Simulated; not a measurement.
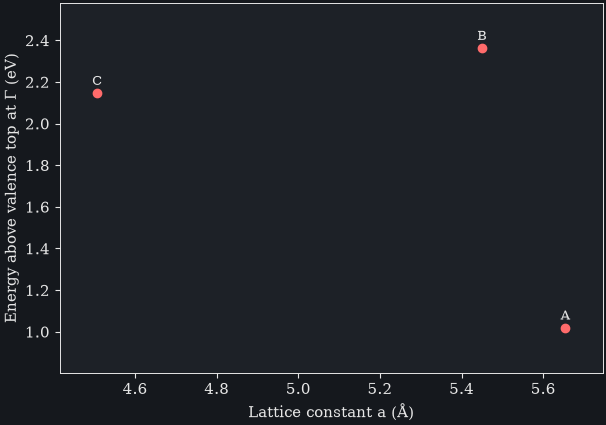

Lowest conduction level at Γ, counted from the valence-band top at Γ, for three zincblende crystals against the lattice constant, each in its database cell. All by LAPW with r2SCAN, without spin-orbit coupling, no moments; potentials: all-electron LAPW.

> Which letter is which compound? They are GaP, GaN and GaAs.

A is GaAs; B is GaP; C is GaN.

> How does the value at Γ change from N to As?

GaN 2.15, GaP 2.36 and GaAs 1.02 eV: it doesn't move in one direction down the group.

```
compound  a (Å)    k mesh  Γ (eV)  smallest gap found (eV)
     GaN  4.507  10×10×10    2.15                     2.15
     GaP  5.451  12×12×12    2.36                     1.85
    GaAs  5.654  10×10×10    1.02                     1.02
```

LDA, GGA and most meta-GGA functionals understate gaps. The usual form of GaN is wurtzite. GaP: measured GaP has its conduction bottom near X; the order of its valleys hangs on the functional and the volume. GaAs: spin-orbit coupling is left out, which matters for As. The cells aren't all at rest for this functional, so they lie at different pressures. In GaP the smallest gap lies off the points plotted.

Run times: 3 timed runs behind this (inputs of 2 atoms) took 28 to 44 s of wall time each, on one thread of Intel Xeon at 2.5 GHz (Skylake/Cascade Lake), where recorded. Of these: r2SCAN band structure, 44 s. Some hosts were shared with other jobs. The program was a development build.
